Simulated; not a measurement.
Consider Si3N4.

The calculation's input:

```
crystal:
  lattice:
    bravais: bcc
    a: 6.4747
  space_group: 220
  atoms:
    - { symbol: Si, position: [0.375, 0.5, 0.75] }
    - { symbol: "N", position: [0.2814, 0.2814, 0.2814] }
  reduce_to_primitive: true
kpoints:
  mp_grid:
    grid: [6, 6, 6]
hamiltonian:
  xc: pbesol
scf:
  occupations:
    method: fermi_dirac
output:
  write_density: true
  volumetric_format: npy
  elf: true
  band_densities:
    - { bands: [v1, v1] }
    - { bands: [c1, c1] }
```

Run with:

```sh
python si3n4.py
```

Below, planes, directions and counts refer to the conventional cell (a = 6.47 Å, b = 6.47 Å, c = 6.47 Å, α = 90.00°, β = 90.00°, γ = 90.00°).

Space group I-43d.

Method: DFT PBEsol, plane waves, PAW.

Predict the valence pseudo-density and electron localisation function between the atoms.

Answer. Si–N (1.75 Å): ρ at the midpoint is about 1.1 e/Å³; the ELF peaks at about 0.90 between the atoms, as expected for a shared but strongly polarised pair.

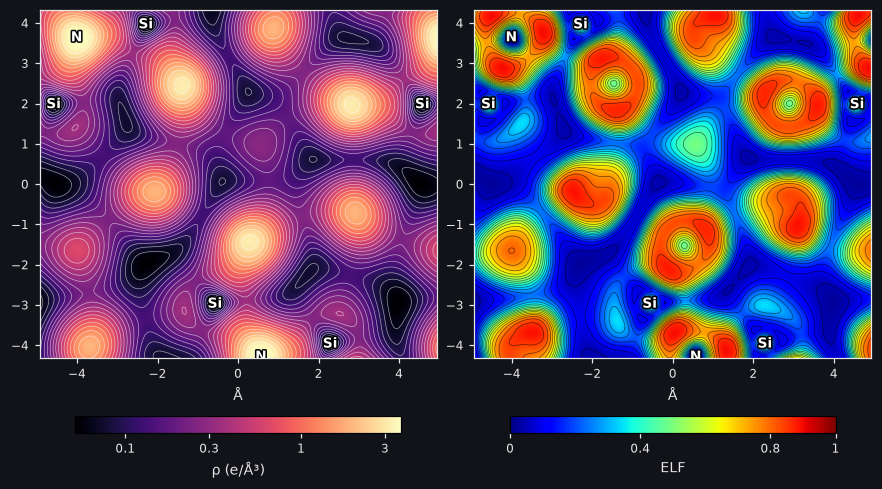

Computed valence pseudo-density and electron localisation function on the (111) plane of the conventional cell, in this order. Atoms just off the plane (Si, 0.9 Å away and N, 0.3 Å away) can leave unmarked features too.

In a PAW calculation such maps are meaningful between the atoms, not at the nuclei.

The run behind this (14 atoms in its input) took 8.1 s of wall time on one thread of Arm Neoverse V2. The host was shared, so the time is rough. The program was a development build.
